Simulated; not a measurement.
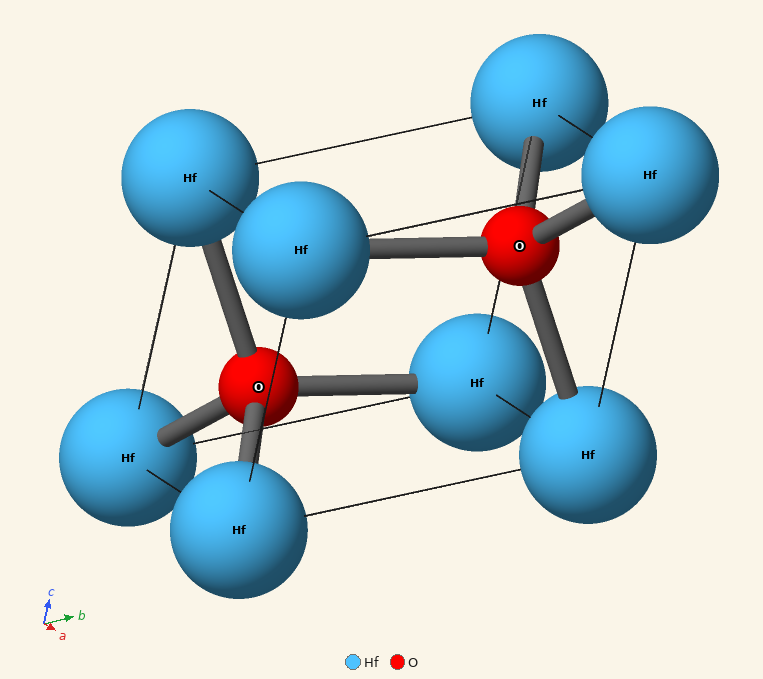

View slightly off an axis, drawn as a ball-and-stick model. The simulation cell is outlined; an atom on or near a face, edge or corner is repeated at each equivalent position.

Input deck:
```yaml
crystal:
  lattice:
    - [0.0, 2.893044, 2.5575]
    - [2.5575, 0.0, 2.5575]
    - [2.5575, 2.893044, 0.0]
  atoms:
    - { symbol: Hf, position: [0.0, 0.0, 0.0] }
    - { symbol: O, position: [0.25, 0.25, 0.25] }
    - { symbol: O, position: [0.75, 0.75, 0.75] }
basis:
  ecutwfc: 500
kpoints:
  mp_grid: { grid: [8, 8, 8] }
hamiltonian:
  xc: r2scan
scf:
  occupations: { method: gaussian, width: 0.05 }
output:
  forces: true
  stress: true
  eigenvalues: true
```
Run as:
```sh
dft run input.yaml --threads 1 --pin off --max-ram 2560MiB --backend cpu --events-out ev --progress --plain --runs-dir out
```

The numbers come from DFT r2SCAN, scalar-relativistic, plane waves, PAW, using plane-wave cutoff 500 eV, k-point mesh 8×8×8, Gaussian smearing of 0.05 eV, no spin polarisation.

> What is the band gap, if any?

A semiconductor at this level, with a gap of 2.35 eV on the k-mesh (the true edges may lie between mesh points, so the gap can be somewhat smaller).

> State the hydrostatic pressure.

The computed pressure is -29.9 GPa (stretched: it would shrink). The stress isn't hydrostatic: its largest component is 64.2 GPa in size.

It goes back to a structure as deposited in the Crystallography Open Database. The cell was then strained or its atoms displaced on purpose. It went into a calculation with the program.

At this level of theory the cell isn't at rest (stretched, at -30 GPa), so its distances can differ from those at equilibrium, the more so the softer the solid.

Cost: the r2SCAN single point behind this (3 atoms in its input) took 13 s (wall time) on one thread of Intel Xeon at 2.5 GHz (Skylake/Cascade Lake), with a peak memory of 0.48 GiB. The host was shared with other jobs. The program was a development build.
